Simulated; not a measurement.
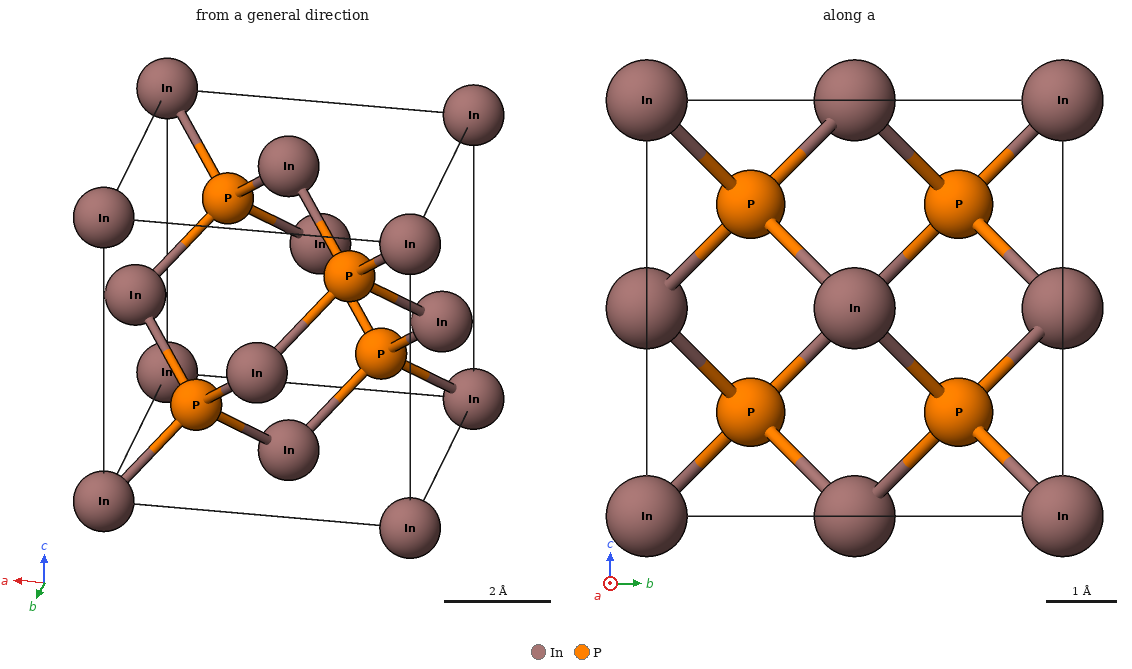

Ball-and-stick model, viewed from a general direction and along the a axis. The conventional unit cell is outlined; an atom on or near a face, edge or corner is repeated at each equivalent position.

Sticks mark In–P up to 3.24 Å (cut-off distances).

What ratio of elements does the structure have?

Answer. InP. The cell holds 4 In, 4 P, counting shared atoms by their share.

State the lattice type.

Answer. Face-centred cubic.

Is the bonded network molecular, chain-like, layered or three-dimensional?

Answer. The bonds build a three-dimensional framework.

Its origin is a structure as deposited in the Crystallography Open Database. The cell was then strained or its atoms displaced on purpose. The atoms were relaxed in a fixed cell with DFT PBE, scalar-relativistic, plane waves, PAW.

Cost: the PBE relaxation behind this (2 atoms in its input) needed 49 s of wall time on one thread of Arm Neoverse V2, with a peak memory of 0.51 GiB. The host was shared with other jobs. The program was a development build.
